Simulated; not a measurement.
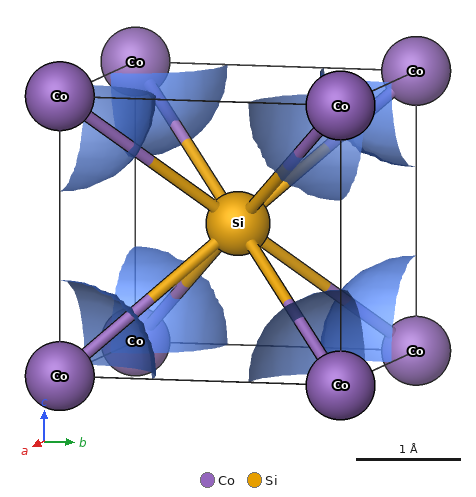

Figure. CoSi. Isosurface of the valence pseudo-density at 0.6 e/Å³ (blue), seen slightly off an axis. Sticks mark near contacts.

Space group P4/mmm; a cell that goes back to a database of computed crystals (as listed there, or changed since), not necessarily the ambient phase; spin-polarised.

The calculation used DFT, PBE, PAW with the program's default frozen-core files, scalar-relativistic.

In a PAW calculation such maps are meaningful between the atoms, not at the nuclei.

Input file:

```
crystal:
  lattice:
    - [2.8095716175, 0.0, 0.0]
    - [0.0, 2.8095716175, 0.0]
    - [0.0, 0.0, 2.72570732]
  atoms:
    - { symbol: Co, position: [0.0, 0.0, 0.0], spin: 2.0 }
    - { symbol: Si, position: [0.5, 0.5, 0.5] }
magnetization:
  spin_polarized: true
kpoints:
  mp_grid: { grid: [10, 10, 11] }
scf:
  occupations: { method: fermi_dirac, width: 0.1 }
  lower_state_search: "off"
hamiltonian:
  xc: pbe
  pseudopotentials: { kind: paw }
output:
  forces: true
  stress: true
  eigenvalues: true
  write_density: true
  write_potential: true
  elf: true
  volumetric_format: npy
```

Launched as:

```sh
dft run input.yaml --threads 4 --pin off --max-ram 8192MiB --backend cpu --events-out ev --progress --plain --runs-dir out
```

Below, planes, directions and counts refer to the conventional cell (a = 2.81 Å, b = 2.81 Å, c = 2.73 Å, α = 90.00°, β = 90.00°, γ = 90.00°).

What does this surface tell about the bonding?

Answer. At this value the density breaks into separate islands; it holds about 70 % of the electrons treated as valence (semicore included). It bridges none of the near contacts. It is pinched off along the shortest Co–Si (2.41 Å) contacts. On the grid the lowest density along these lines, outside the cores, is 0.4 e/Å³ (Co–Si, 2.41 Å).

Metal or insulator at this level of theory?

Answer. It is gapless in this calculation (a metal or semimetal).

The run behind this (2 atoms in its input) took 3.2 s of wall time on 4 threads of Arm Neoverse V1, with a peak memory of 0.35 GiB. The host was shared, so the time is rough. The program was a development build.
